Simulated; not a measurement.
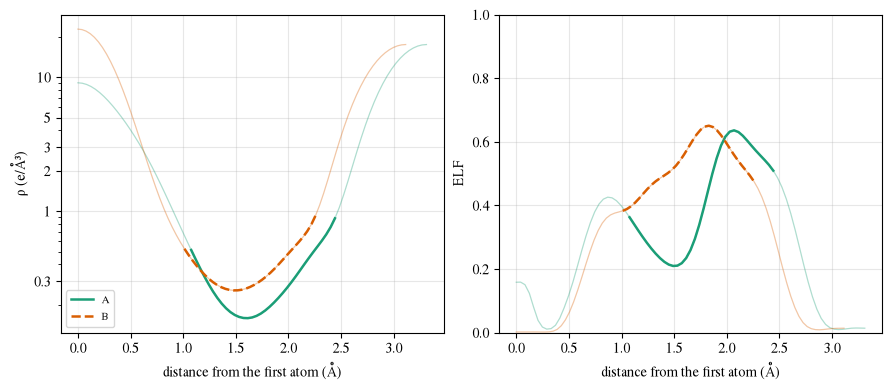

TlSbTe$_{2}$. Valence pseudo-density and electron localisation function along straight lines between neighbouring atoms. Thin, pale parts lie inside the atomic spheres.

Space group R-3m.

These are results of an electronic-structure code, DFT, PBE, PAW with the program's default frozen-core files, scalar-relativistic, not measurements.

The density is the valence pseudo-density of a PAW calculation; it isn't the true density close to the nuclei.

```yaml
crystal:
  lattice:
    - [4.42500, 0.00000, 0.00000]
    - [-2.21250, 3.83216, 0.00000]
    - [0.00000, 0.00000, 23.30301]
  atoms:
    - { symbol: Tl, position: [0.00000, 0.00000, 0.00000] }
    - { symbol: Tl, position: [0.66667, 0.33333, 0.33333] }
    - { symbol: Tl, position: [0.33333, 0.66667, 0.66667] }
    - { symbol: Sb, position: [0.33333, 0.66667, 0.16667] }
    - { symbol: Sb, position: [0.00000, 0.00000, 0.50000] }
    - { symbol: Sb, position: [0.66667, 0.33333, 0.83333] }
    - { symbol: Te, position: [0.00000, 0.00000, 0.24300] }
    - { symbol: Te, position: [0.66667, 0.33333, 0.57633] }
    - { symbol: Te, position: [0.33333, 0.66667, 0.90967] }
    - { symbol: Te, position: [0.66667, 0.33333, 0.09033] }
    - { symbol: Te, position: [0.33333, 0.66667, 0.42367] }
    - { symbol: Te, position: [0.00000, 0.00000, 0.75700] }
```

Question: Which curve belongs to which contact (Sb–Te and Tl–Te)? The first atom named is at distance zero.

Answer: Curve A: Tl–Te (3.31 Å): the density is about 0.16 e/Å³ at the midpoint; the ELF peaks at about 0.65 in the valence shell of Te, 1.2 Å from its nucleus, and drops to about 0.20 between the two atoms. Curve B: Sb–Te (3.11 Å): ρ at the midpoint is about 0.26 e/Å³; the ELF peaks at about 0.65 in the valence shell of Te, 1.3 Å from its nucleus, and is about 0.55 at the midpoint.

Time and hardware: the run behind this (4 atoms in its input) took 58 s of wall time on one thread of Arm Neoverse V2, with a peak memory of 0.67 GiB. The command was `dft run input.yaml --threads 1 --pin off --max-ram 4096MiB --backend cpu --events-out ev --progress --plain --runs-dir out`. The host was shared with other jobs. The program was a development build.
